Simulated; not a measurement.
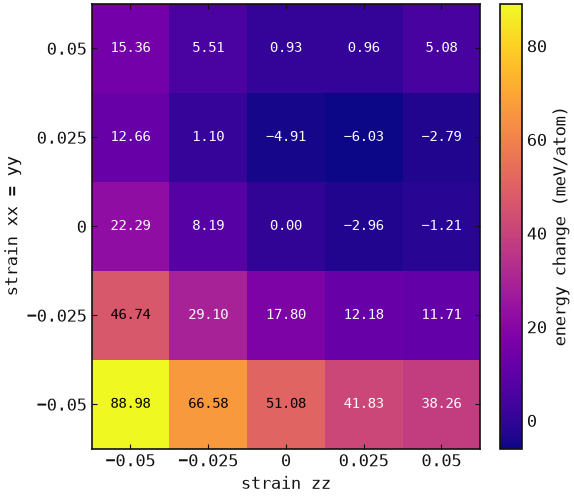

The plot gives the computed map of the energy change over strain zz and strain xx = yy.

Computed with an electronic-structure code: biaxial strain in the xy plane and strain along z of a crystal, fractional coordinates fixed, by plane-wave density functional theory with PAW datasets, free energies less that of the undisturbed cell, pressure positive in compression. Level: PBE, no spin polarisation.

> For which of these solids was it computed?
A. MgSe, Fm-3m (No. 225), 20.2 Å³/atom
B. ZnAu, Pm-3m (No. 221), 15.6 Å³/atom
C. CsCl, Pm-3m (No. 221), 35.0 Å³/atom

C, CsCl: energy change from −6.03 meV/atom to 88.98 meV/atom. The others give: MgSe, energy change from −2 meV/atom to 151 meV/atom; ZnAu, energy change from −7 meV/atom to 261 meV/atom.

For CsCl, limits of the calculation: reference crystal is not relaxed.

For MgSe, limits of the calculation: reference crystal is not relaxed.

For ZnAu, limits of the calculation: reference crystal is not relaxed.

Run times: 75 of the runs behind this (PBE single point; inputs of 2 atoms) needed 1.2 to 16 s of wall time each (median 2.5 s), on one thread of Arm Neoverse V1 or Arm Neoverse V2. The hosts were shared, and the program was a development build.
